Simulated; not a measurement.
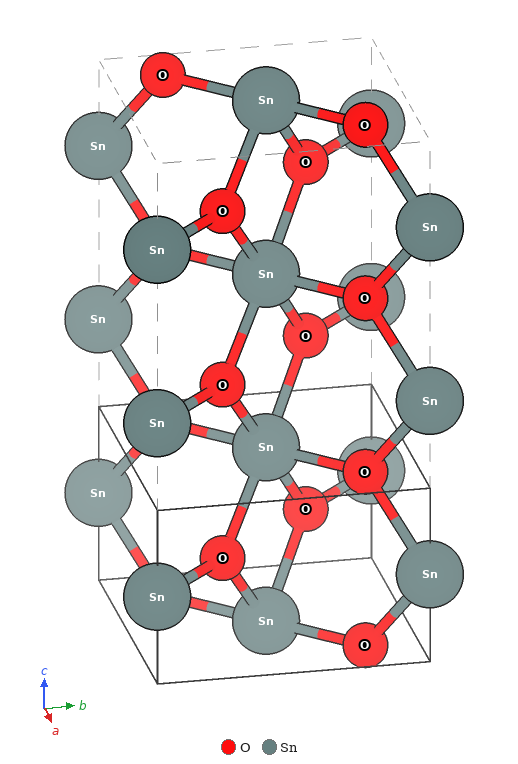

A ball-and-stick rendering, viewed from a general direction. Solid lines give the unit cell, repeated here 1×1×3 times.

SnO2, a = 4.74 Å, b = 4.74 Å, c = 3.19 Å, α = 90.00°, β = 90.00°, γ = 90.00°.

Theory: DFT PBE, scalar-relativistic, plane waves, PAW. Numerical settings: a basis cut at 420 eV, a 6×6×8 k-point grid, Gaussian smearing of 0.05 eV, no spin polarisation.

**Is it conducting or gapped at this level?**

A semiconductor at this level, with a gap of 1.24 eV on the k-mesh (the true edges may lie between mesh points, so the gap can be somewhat smaller).

**Would the cell expand or shrink if it could?**

The computed pressure is 10.9 GPa (compressed: it would expand). The stress isn't hydrostatic: its largest component is 12.3 GPa in size.

The structure was taken from a measured structure from the Crystallography Open Database. The cell was then strained or its atoms displaced on purpose. An electronic-structure calculation with the program was run on it.

At this level of theory the run's own cell isn't at rest (compressed, at 11 GPa and force components up to 0.7 eV/Å), so its distances can differ from those at equilibrium, the more so the softer the solid.

Timing: the PBE single point behind this (6 atoms in its input) took 7 s on 2 threads of Arm Neoverse V1, with a peak memory of 0.37 GiB. Launch command: `dft run input.yaml --threads 2 --pin off --max-ram 5120MiB --backend cpu --events-out ev --progress --plain --runs-dir out`. The host was shared, so the time is rough. The program was a development build.
